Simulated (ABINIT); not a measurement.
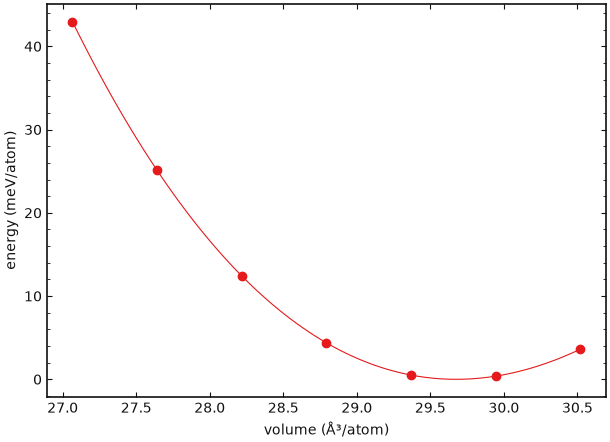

The picture above shows the energy against volume for SnSb, space group Fm-3m (No. 225).

Starting cell:
```yaml
crystal:
  lattice:
    - [0.00000, 3.06500, 3.06500]
    - [3.06500, 0.00000, 3.06500]
    - [3.06500, 3.06500, 0.00000]
  atoms:
    - { symbol: Sb, position: [0.50000, 0.50000, 0.50000] }
    - { symbol: Sn, position: [0.00000, 0.00000, 0.00000] }
```

Method: plane-wave DFT, no spin polarisation; energies at scaled volumes of the given cell, shape and fractions fixed, counted from the fit's minimum, third-order Birch-Murnaghan fit (ABINIT 10.8.3). Level: PBE.

k mesh 8×8×8; occupations Fermi–Dirac; smearing width 0.05 eV; potentials JTH PAW PBE v2.0; wave cutoff 598.7 eV; program settings ecut fine grid 1197.3 eV.

From this curve and the settings, what does the calculation give for the pressure at the same points?

The pressure falls from 5.78 GPa at volume 27.07 Å³/atom to −1.33 GPa at 30.52 Å³/atom, and changes sign near 29.67 Å³/atom.

```json
{"volume (Å³/atom)": "27.07", "pressure (GPa)": "5.78"}
{"volume (Å³/atom)": "27.64", "pressure (GPa)": "4.24"}
{"volume (Å³/atom)": "28.22", "pressure (GPa)": "2.85"}
{"volume (Å³/atom)": "28.79", "pressure (GPa)": "1.62"}
{"volume (Å³/atom)": "29.37", "pressure (GPa)": "0.52"}
{"volume (Å³/atom)": "29.95", "pressure (GPa)": "-0.46"}
{"volume (Å³/atom)": "30.52", "pressure (GPa)": "-1.33"}
```

Keep in mind: pressures at fixed basis lie under the slope of the energies.

Timing: the PBE equation of state behind this (2 atoms in its input) took 4 min on one thread of Arm Neoverse V1. Command: `abinit run.abi > log 2>&1`. The host was shared with other jobs, which can slow a run.
